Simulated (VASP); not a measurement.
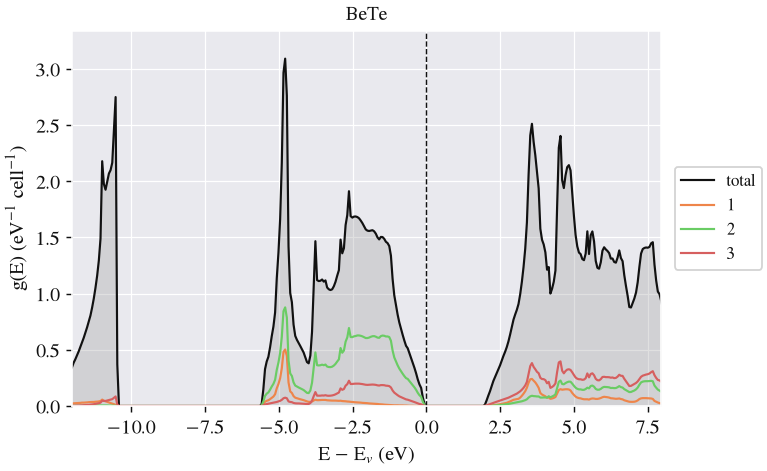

Density of states. Energies are counted from the top of the valence band. The partial curves are projected inside the PAW spheres; the rest of the total lies in parts that aren't drawn and between the spheres.

System: zincblende BeTe, space group F-43m (No. 216), 2 atoms in the primitive cell; cubic a = 5.612 Å.

Computed with VASP: PBE, VASP PAW PBE potentials, release 64 (Be, Te), no spin polarisation, no spin-orbit coupling, 8×8×8 k mesh in the self-consistent step, 520 eV cutoff, Gaussian smearing of 0.03 eV.

The numbered curves are projections. Which is which? The candidates: Be p, Be s, Te p.

Answer. 1 is Be s; 2 is Te p; 3 is Be p.

Metal or insulator, going by the density of states?

Answer. There is a gap; over the k points computed it is 1.95 eV.

The density of states was taken on a 12×12×12 mesh with the tetrahedron method. Spin-orbit coupling is left out, which matters for Te. LDA, GGA and most meta-GGA functionals understate gaps. The cell was derived from a database entry in an earlier step, so it needn't be the measured one.

Run time: the VASP run behind this (2 atoms in its input) took 16 s on one MPI rank of Intel Xeon 6975P-C (Granite Rapids). Launch command: `mpirun -np 1 vasp_std > vasp.out`. The host was shared with other jobs.
